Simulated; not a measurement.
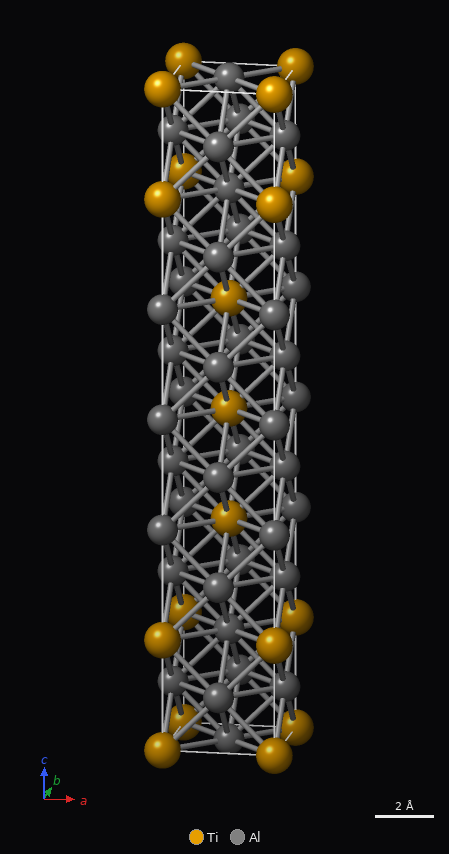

This ball-and-stick model is shown slightly off an axis. Atoms at the boundary of the conventional unit cell (the box) are drawn once for each face, edge or corner they touch.

TiAl3, space group I4/mmm (No. 139), a = 3.95 Å, b = 3.95 Å, c = 23.69 Å, α = 90.00°, β = 90.00°, γ = 90.00°.

Calculation details: DFT PBEsol, scalar-relativistic, plane waves, PAW; plane-wave cutoff 420 eV, k-points about 0.13 Å⁻¹ apart, Gaussian smearing of 0.15 eV, no spin polarisation.

**What is the band gap, if any?**

No gap: in this calculation bands cross the Fermi level.

**How far is the cell from zero pressure?**

The computed pressure is 0.5 GPa (compressed: it would expand). The stress isn't hydrostatic: its largest component is 5.8 GPa in size.

Origin of the cell: a structure listed in the Materials Project. The cell was then strained or its atoms displaced on purpose. It went into a calculation with the program.

At this level of theory the run's own cell isn't at rest (forces up to 1.5 eV/Å), so its distances can differ from those at equilibrium, the more so the softer the solid.

Time and hardware: a run of the PBEsol single point behind this (12 atoms in its input) took 47 s of wall time on 2 threads of Arm Neoverse V2, with a peak memory of 1.1 GiB. Launch command: `dft run input.yaml --threads 2 --pin off --max-ram 5120MiB --backend cpu --events-out ev --progress --plain --runs-dir out`. The host was shared with other jobs. The program was a development build.
